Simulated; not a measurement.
## YSi₂Ni₂: an electron-density study

Space group I4/mmm; spin-polarised.

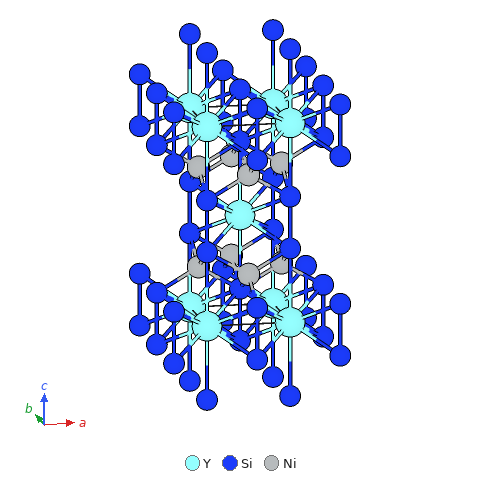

The conventional cell.

Input file:

```
crystal:
  lattice:
    - [3.959, 0.0, 0.0]
    - [0.0, 3.959, 0.0]
    - [-1.9795, -1.9795, 4.775]
  atoms:
    - { symbol: "Y", position: [0.0, 0.0, 0.0] }
    - { symbol: Si, position: [0.37, 0.37, 0.74] }
    - { symbol: Si, position: [0.63, 0.63, 0.26] }
    - { symbol: Ni, position: [0.25, 0.75, 0.5], spin: 2.0 }
    - { symbol: Ni, position: [0.75, 0.25, 0.5], spin: 2.0 }
magnetization:
  spin_polarized: true
basis:
  ecutwfc: 500
  fft_grid_basis: typed
kpoints:
  mp_grid: { grid: [10, 10, 10] }
hamiltonian:
  xc: r2scan
  pseudopotentials: { kind: paw }
scf:
  occupations: { method: gaussian, width: 0.05 }
output:
  forces: true
  stress: true
  eigenvalues: true
  bader: true
  write_density: true
  volumetric_format: npy
  populations: true
  elf: true
```

Run with:

```sh
dft run input.yaml --threads 2 --pin off --max-ram 4096MiB --backend cpu --events-out ev --progress --plain --runs-dir out
```

The picture shows the conventional cell (a = 3.96 Å, b = 3.96 Å, c = 9.55 Å, α = 90.00°, β = 90.00°, γ = 90.00°).

All numbers below come from an electronic-structure code, DFT r2SCAN, scalar-relativistic, plane waves, PAW.

Core electrons are frozen (PAW), so the maps are meaningful between the atoms, not at the nuclei.

### 1. Bonding charge

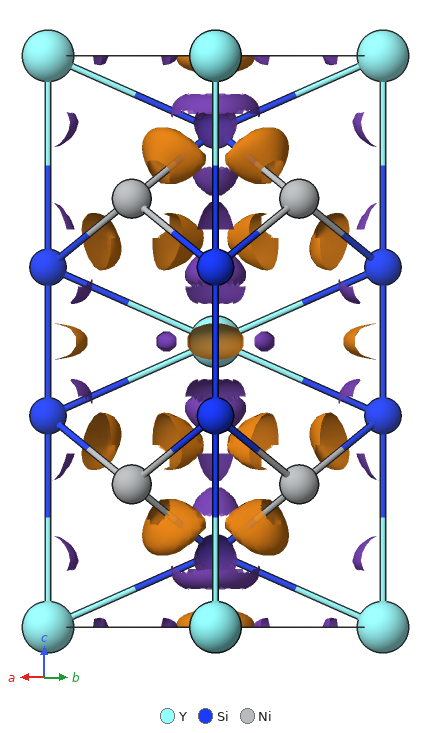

Deformation density (self-consistent density less superposed neutral spherical atoms): orange surfaces at +0.04 and purple ones at −0.04 e/Å³, in the conventional cell seen along [110] (the regions close to the nuclei are left out). Cores are masked to 1.0 Å (Y), 0.8 Å (Si) and 0.8 Å (Ni).

> Where does charge go when the atoms form this crystal?

Ni–Si (2.29 Å): Δρ is +0.06 e/Å³ at the midpoint.
Si–Si (2.48 Å): Δρ is +0.08 e/Å³ at the midpoint, where it peaks: a build-up of bond charge.
Ni–Ni (2.80 Å): Δρ is +0.014 e/Å³ at the midpoint.
Si–Y (3.06 Å): Δρ is about zero at the midpoint, so little or no bond charge builds up halfway.
Over the whole cell, outside the masked cores, the largest gain, 0.08 e/Å³, lies 1.2 Å from a silicon nucleus, and the largest loss lies at the edge of the masked core of Si.
The rearranged charge, half the integral of |Δρ|, is about 0.16 e an atom.
Bader charges: Y +1.74, Si −0.25 and Ni −0.62 e. Among metals such charges hang on how the charge between the atoms is shared out.

### 2. Change of volume

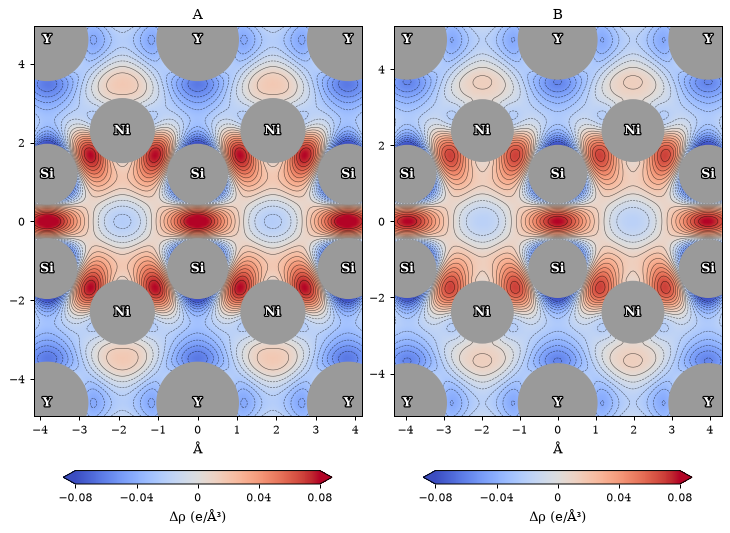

YSi₂Ni₂: deformation density on the (100) plane of the conventional cell at two volumes, with the same fractional coordinates and one colour scale. Grey discs cover the cores. Panel A has 90 % of the volume of panel B.

> What changes between the database cell and the scaled one?

From B to A, Ni–Si goes from 2.29 to 2.21 Å, and Δρ at its midpoint from +0.06 to +0.07 e/Å³.
- From B to A, Si–Si goes from 2.48 to 2.40 Å, and Δρ at its midpoint from +0.08 to +0.09 e/Å³.
- The pressure is −1 GPa in B and 18 GPa in A.
- The rearranged charge is 0.16 e an atom in B and 0.16 e in A.
- The scaled cell isn't relaxed: forces reach 0.8 eV/Å.

### 3. Taking out a sublattice

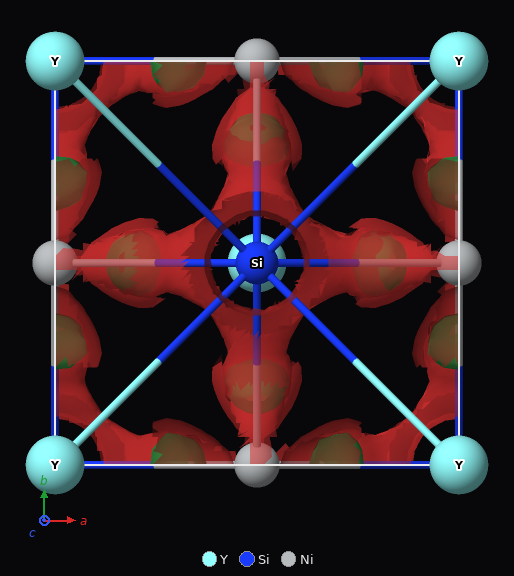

*Density of the crystal less the densities of its Y sublattice and of the rest (Si and Ni), each computed alone with the atoms in place (the rest with spin, the Y sublattice without): green surfaces at +0.03 and red ones at −0.03 e/Å³, in the conventional cell seen along the c axis (the regions close to the nuclei are left out). Cores are masked to 1.0 Å (Y), 0.8 Å (Si) and 0.8 Å (Ni).*

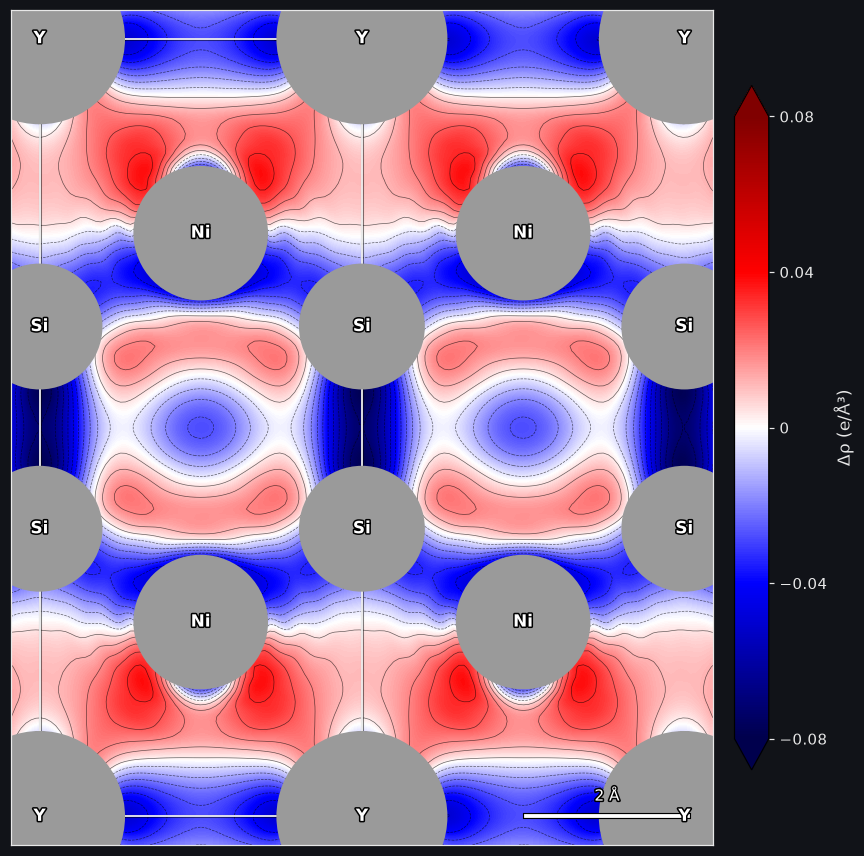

Second picture: a map on the (100) plane of the conventional cell, with grey discs over the atomic cores.

> How does charge move when the Y sublattice is put in?

Over the whole cell, outside the masked cores, the largest gain, 0.04 e/Å³, lies 1.1 Å from a nickel nucleus, and the largest loss, 0.08 e/Å³, lies 0.9 Å from a silicon nucleus.
About 0.7 e is rearranged for each Y atom.
By Bader's partition Y carries +1.74 e, so it gives electrons to the rest. Among metals such charges hang on how the charge between the atoms is shared out.

> How much energy binds the Y sublattice to the rest, with both frozen?

E(crystal) − E(Y sublattice) − E(rest) is −6.8 eV for each Y atom (negative: bound). The references are the frozen sublattices, not the elements, so this isn't a formation energy. A moment in a sublattice run without spin would make it less negative.

### 4. Putting it together

The two pressures give a mean stiffness −ΔP/Δln V of about 181 GPa over this range, with the atoms held at their fractional positions.

Timing: 4 timed runs behind this took 13 s to 3.9 min of wall time each, on 2 threads of Intel Xeon at 2.5 GHz (Skylake/Cascade Lake). The hosts were shared, so the times are rough. The program was a development build.
